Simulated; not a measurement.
# Two runs on HfN

System: HfN (Fm-3m, 2 atoms in the cell).
Method of run 1: DFT PBEsol, scalar-relativistic, plane waves, PAW, no spin polarisation.

The structure derives from an entry of the Crystallography Open Database. Text and figures count atoms from 1; the logs count them from 0 in places.

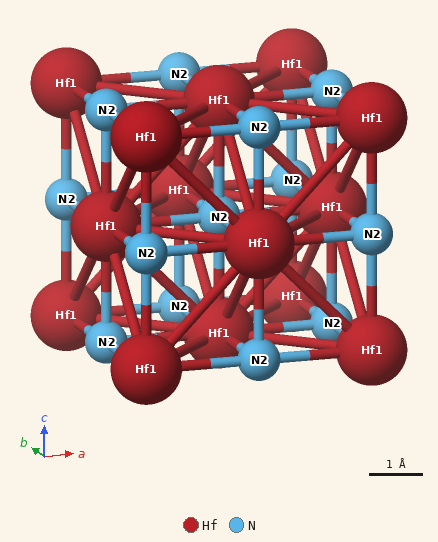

Figure 1. The structure as given in the input (ball-and-stick view of the cell 4 times as large as that of the calculation, set on its symmetry axes, seen slightly off an axis; atoms are numbered from 1 in the order of the input). An atom can appear more than once, as a periodic image.

## Input file, run 1
```yaml
crystal:
  lattice:
    - [0.0, 2.259, 2.259]
    - [2.259, 0.0, 2.259]
    - [2.259, 2.259, 0.0]
  atoms:
    - { symbol: Hf, position: [0.0, 0.0, 0.0] }
    - { symbol: "N", position: [0.5, 0.5, 0.5] }
basis:
  ecutwfc: 420
kpoints:
  mp_grid: { grid: [16, 16, 16] }
hamiltonian:
  xc: pbesol
scf:
  occupations: { method: gaussian, width: 0.1 }
output:
  forces: true
  stress: true
  eigenvalues: true
  write_density: true
  write_potential: true
  elf: true
  volumetric_format: npy
relax:
  adjacent_minimum: "off"
  f_tol: 0.005
  max_steps: 80
  cell: { stress_tol: 0.05 }
```

Command:
```bash
dft run input.yaml --threads 2 --pin off --max-ram 5120MiB --backend cpu --events-out ev --progress --plain --runs-dir out
```

Hardware: 2 threads of Intel Xeon @ 2.90GHz (Ice Lake), 192 GiB of memory available, shared host.

## Output, shortened to warnings, some set-up lines, iterations and results (run 1)
```
Basis set: ecut = 420 eV, 459 PW (Γ), exchange–correlation on 48×48×48 points (8 copies of the dense FFT grid, shifted against one another)
Symmetry: 48 space group operations
k-points: 145 of 4096
Initial density: superposition of atomic densities (neutral atoms: chi_scale 0, normalization atom), corrected by the library's trained network
[...]
SCF iter   1: F=—  HF=-15980.252768 eV  |F-HF|=—  |Δ(HF+E_count)|=         —  Δρ=8.31e-3  dr2=1.40e-2  ethr=1.77e-3  ⟨swp⟩=4.9  Hψ=12100  notcnv=0
SCF iter   2: F=—  HF=-15980.248973 eV  |F-HF|=—  |Δ(HF+E_count)|=   3.79e-3  Δρ=2.35e-3  dr2=9.32e-4  ethr=4.50e-5  ⟨swp⟩=1.8  Hψ=4372  notcnv=0
SCF iter   3: F=—  HF=-15980.248758 eV  |F-HF|=—  |Δ(HF+E_count)|=   2.15e-4  Δρ=8.74e-4  dr2=1.21e-4  ethr=3.01e-6  ⟨swp⟩=2.0  Hψ=3360  notcnv=0
SCF iter   4: F=—  HF=-15980.248743 eV  |F-HF|=—  |Δ(HF+E_count)|=   1.49e-5  Δρ=3.30e-4  dr2=1.61e-5  ethr=3.89e-7  ⟨swp⟩=2.0  Hψ=5103  notcnv=0
SCF iter   5: F=—  HF=-15980.248714 eV  |F-HF|=—  |Δ(HF+E_count)|=   2.91e-5  Δρ=9.42e-5  dr2=1.31e-6  ethr=5.20e-8  ⟨swp⟩=2.3  Hψ=5193  notcnv=0
[... 34 lines ...]
SCF iter   3: F=—  HF=-15980.251161 eV  |F-HF|=—  |Δ(HF+E_count)|=  2.38e-10  Δρ=7.95e-7  dr2=1.36e-10  ethr=5.71e-12  ⟨swp⟩=2.1  Hψ=4391  notcnv=0
SCF iter   4: F=—  HF=-15980.251161 eV  |F-HF|=—  |Δ(HF+E_count)|=  1.58e-10  Δρ=2.22e-7  dr2=1.17e-11  ethr=1.00e-12  ⟨swp⟩=5.3  Hψ=16305  notcnv=0
SCF iter   5: F=-15980.251161 eV  HF=-15980.251161 eV  |F-HF|=1.27e-11  |Δ(HF+E_count)|=  1.46e-11  Δρ=1.70e-7  dr2=6.08e-12  ethr=1.00e-12  ⟨swp⟩=5.7  Hψ=13307  notcnv=0
SCF 6 converged in 5 iterations: F = -15980.251161 eV  dr2 = 6.08e-12
relax step   6: F+E_penalty+E_count = -15980.25116118 eV  Δ(F+E_penalty+E_count) = -3.074e-10 eV  max|allowed force component| = 2.183e-29 eV/Å  Δτ_max = 0.0000 Å  P = -0.002 …
basis re-selected at this cell: Δ(F+E_penalty+E_count) = -3.074e-10 eV, ΔP = -0.001 GPa vs the last step (what re-selecting the basis moved, of the pressure what is left beyond the Pulay correction that the steps carried, after the strain that the cell walked since its last selection, with what the …
SCF converged after 5 iterations
Free energy (F): -15980.251161 eV
Harris-Foulkes:  -15980.251161 eV  (|F-HF|=1.27e-11)
Internal energy: -15980.248089 eV  (E = F + TS)
E sigma→0 (E₀):  -15980.249625 eV
Entropy (-TS):   -0.003072 eV (-1.536 meV/atom)
Fermi energy:    23.968190 eV
--- Per-component energies (eV) ---
  E_band       = 186.894438
  E_kinetic    = 557.403753
  E_local      = -4693.680956  (includes V_loc(G=0)·N_el)
  E_nonlocal   = -1192.584148
  E_hartree    = 2229.736177
  E_xc         = -359.057899
  E_vxc        = -344.585222  (∫ρ·V_xc dr)
  E_paw        = -6929.700464  (= ΣΔE_a)
  E_vpaw       = 1400.868588  (= ΣTr[D̂ρ^β])
  E_aug_tail   = 0.000093  (compensation charges beyond the density's cutoff)
  E_ewald      = -5593.643835
  E_core_change = 1.279190  (= ΣΔE_core)
  E_smearing   = -0.003072  (= −TS)
  E_closure    = -0.000000  (closes the sum)
  Σ components = -15980.251161   (vs F -15980.251161, Δ=0.00e0)
--- Forces (eV/Å), atoms counted from 1 ---
  atom   1  Hf    -0.00000000     0.00000000     0.00000000
  atom   2  N      0.00000000    -0.00000000    -0.00000000
  max |Σ_I F_I| component: 3.63e-29 eV/Å
--- Stress (GPa, compression-positive) ---
       -0.001648      -0.000000      -0.000000
       -0.000000      -0.001648       0.000000
       -0.000000      -0.000000      -0.001648
  P = ⅓ Tr σ = -0.0016 GPa (-0.016 kbar)
--- Relaxed structure (4 steps of the walk, 4 accepted, 2 SCFs on fresh bases) ---
  F+E_penalty+E_count = -15980.25116118 eV   max|allowed force component| = 2.183e-29 eV/Å   (the final SCF, on the basis selected at the relaxed cell)
  cell:  # Å, volume = 22.8048 Å³
    - [-1.1719355675659856e-33, 2.2507757576573075, 2.2507757576573075]
    - [2.2507757576573075, 3.0062694994083976e-33, 2.2507757576573075]
    - [2.2507757576573075, 2.2507757576573075, 1.5795653301976324e-33]
  atoms:
    - { symbol: Hf, position: [7.493191081006924e-37, -6.105563103054365e-37, -8.325767867784096e-37] }
[...]
```

The input of run 2 differs as follows (lines with − go, lines with + come):
```diff
-  mp_grid: { grid: [16, 16, 16] }
+  mp_grid: { grid: [24, 24, 24] }
+  dispersion: d3bjatm
+  initial_density: { chi_scale: 0.1 }
-  write_density: true
-  write_potential: true
-  elf: true
-  volumetric_format: npy
```

Predict how the results change.

The total energies belong to different models, so their difference says nothing on which is more stable or more accurate. The volume per atom goes from 11.40 to 11.22 Å³. The SCF takes 38 iterations over all geometry steps against 32. The irreducible k-points go from 145 to 413. On the same kind of shared host run 2 took about 2.9 times as long. The two runs start from different initial densities, which also moves the count.

## Output, shortened to warnings, some set-up lines, iterations and results (run 2)
```
Basis set: ecut = 420 eV, 459 PW (Γ), exchange–correlation on 48×48×48 points (8 copies of the dense FFT grid, shifted against one another)
Symmetry: 48 space group operations
k-points: 413 of 13824
Initial density: superposition of atomic densities (chi_scale 0.1, normalization cell, long waves kept (reshape's long-wave potential 0.00 eV rms))
[...]
SCF iter   1: F=—  HF=-15980.961739 eV  |F-HF|=—  |Δ(HF+E_count)|=         —  Δρ=4.64e-2  dr2=2.04e-1  ethr=3.10e-3  ⟨swp⟩=4.8  Hψ=33080  notcnv=0
SCF iter   2: F=—  HF=-15980.956401 eV  |F-HF|=—  |Δ(HF+E_count)|=   5.34e-3  Δρ=2.81e-2  dr2=7.26e-2  ethr=6.60e-4  ⟨swp⟩=1.3  Hψ=11709  notcnv=0
SCF iter   3: F=—  HF=-15980.951547 eV  |F-HF|=—  |Δ(HF+E_count)|=   4.85e-3  Δρ=4.02e-3  dr2=3.90e-3  ethr=2.34e-4  ⟨swp⟩=1.5  Hψ=8362  notcnv=0
SCF iter   4: F=—  HF=-15980.950917 eV  |F-HF|=—  |Δ(HF+E_count)|=   6.30e-4  Δρ=1.52e-3  dr2=2.91e-4  ethr=1.26e-5  ⟨swp⟩=2.1  Hψ=9715  notcnv=0
SCF iter   5: F=—  HF=-15980.950982 eV  |F-HF|=—  |Δ(HF+E_count)|=   6.51e-5  Δρ=5.43e-4  dr2=3.96e-5  ethr=9.37e-7  ⟨swp⟩=2.1  Hψ=14571  notcnv=0
[... 42 lines ...]
SCF iter   4: F=—  HF=-15980.965382 eV  |F-HF|=—  |Δ(HF+E_count)|=  5.18e-10  Δρ=3.84e-7  dr2=3.35e-11  ethr=1.19e-12  ⟨swp⟩=2.1  Hψ=14340  notcnv=0
SCF iter   5: F=—  HF=-15980.965382 eV  |F-HF|=—  |Δ(HF+E_count)|=  4.00e-11  Δρ=2.63e-7  dr2=1.37e-11  ethr=1.00e-12  ⟨swp⟩=6.1  Hψ=39814  notcnv=0
SCF iter   6: F=-15980.965382 eV  HF=-15980.965382 eV  |F-HF|=9.09e-12  |Δ(HF+E_count)|=    0.00e0  Δρ=1.11e-7  dr2=1.63e-12  ethr=1.00e-12  ⟨swp⟩=5.4  Hψ=36531  notcnv=0
SCF 7 converged in 6 iterations: F = -15980.965382 eV  dr2 = 1.63e-12
relax step   7: F+E_penalty+E_count = -15980.96538169 eV  Δ(F+E_penalty+E_count) = +1.353e-5 eV  max|allowed force component| = 7.889e-30 eV/Å  Δτ_max = 0.0000 Å  P = -0.001 …
basis re-selected at this cell: Δ(F+E_penalty+E_count) = +1.353e-5 eV, ΔP = -0.001 GPa vs the last step (what re-selecting the basis moved, of the pressure what is left beyond the Pulay correction that the steps carried, after the strain that the cell walked since its last selection, with what the …
SCF converged after 6 iterations
Free energy (F): -15980.965382 eV
Harris-Foulkes:  -15980.965382 eV  (|F-HF|=9.09e-12)
Internal energy: -15980.962580 eV  (E = F + TS)
E sigma→0 (E₀):  -15980.963981 eV
Entropy (-TS):   -0.002802 eV (-1.401 meV/atom)
Fermi energy:    24.360931 eV
--- Per-component energies (eV) ---
  E_band       = 199.669950
  E_kinetic    = 558.720994
  E_local      = -4648.636305  (includes V_loc(G=0)·N_el)
  E_nonlocal   = -1192.381273
  E_hartree    = 2213.449384
  E_xc         = -359.479450
  E_vxc        = -345.136239  (∫ρ·V_xc dr)
  E_paw        = -6930.032057  (= ΣΔE_a)
  E_vpaw       = 1400.203916  (= ΣTr[D̂ρ^β])
  E_aug_tail   = 0.000094  (compensation charges beyond the density's cutoff)
  E_ewald      = -5623.162424
  E_disp       = -0.720732  (pairwise vdW)
  E_core_change = 1.279190  (= ΣΔE_core)
  E_smearing   = -0.002802  (= −TS)
  E_closure    = -0.000000  (closes the sum)
  Σ components = -15980.965382   (vs F -15980.965382, Δ=0.00e0)
--- Forces (eV/Å), atoms counted from 1 ---
  atom   1  Hf    -0.00000000     0.00000000    -0.00000000
  atom   2  N      0.00000000    -0.00000000    -0.00000000
  max |Σ_I F_I| component: 1.05e-29 eV/Å
--- Stress (GPa, compression-positive) ---
       -0.001103       0.000000      -0.000000
        0.000000      -0.001103       0.000000
       -0.000000       0.000000      -0.001103
  P = ⅓ Tr σ = -0.0011 GPa (-0.011 kbar)
--- Relaxed structure (5 steps of the walk, 5 accepted, 2 SCFs on fresh bases) ---
  F+E_penalty+E_count = -15980.96538169 eV   max|allowed force component| = 7.889e-30 eV/Å   (the final SCF, on the basis selected at the relaxed cell)
  cell:  # Å, volume = 22.4476 Å³
    - [1.0509204817847153e-33, 2.2389603915421783, 2.2389603915421783]
    - [2.2389603915421783, 1.8470723619246523e-34, 2.2389603915421783]
    - [2.2389603915421783, 2.2389603915421783, -3.5667604230269123e-34]
  atoms:
    - { symbol: Hf, position: [1.4431330970725128e-36, -1.2211126206008554e-36, -3.219296908851578e-36] }
[...]
```

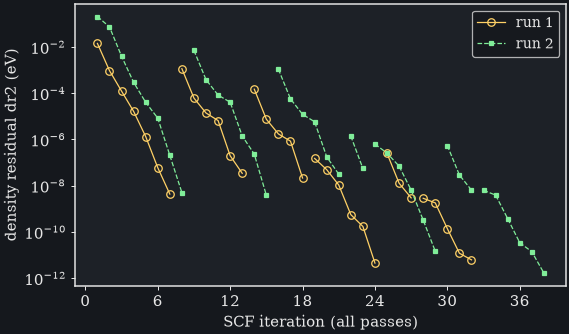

Figure 2. Convergence of the two runs: density residual dr2 against the SCF iteration. A break in a curve parts two SCF passes. Run 1 takes 32 iterations in all, and run 2 takes 38.

## The two runs side by side

| quantity | run 1 | run 2 |
| --- | --- | --- |
| outcome | converged | converged |
| free energy per atom (eV) | −7990.1256 | −7990.4827 |
| energy per atom, smearing taken to zero (eV) | −7990.1248 | −7990.4820 |
| gap on the mesh (eV) | 0.00 | 0.00 |
| pressure (GPa) | 0.00 | 0.00 |
| volume per atom (Å³) | 11.40 | 11.22 |
| largest force (eV/Å) | 0.000 | 0.000 |
| SCF iterations | 32 | 38 |
| irreducible k-points | 145 | 413 |
| wall time (shared host) | 13 s | 39 s |

For both runs: Spin–orbit coupling is left out, which matters for Hf. The cell holds an odd number of electrons but the run has no spin polarisation.
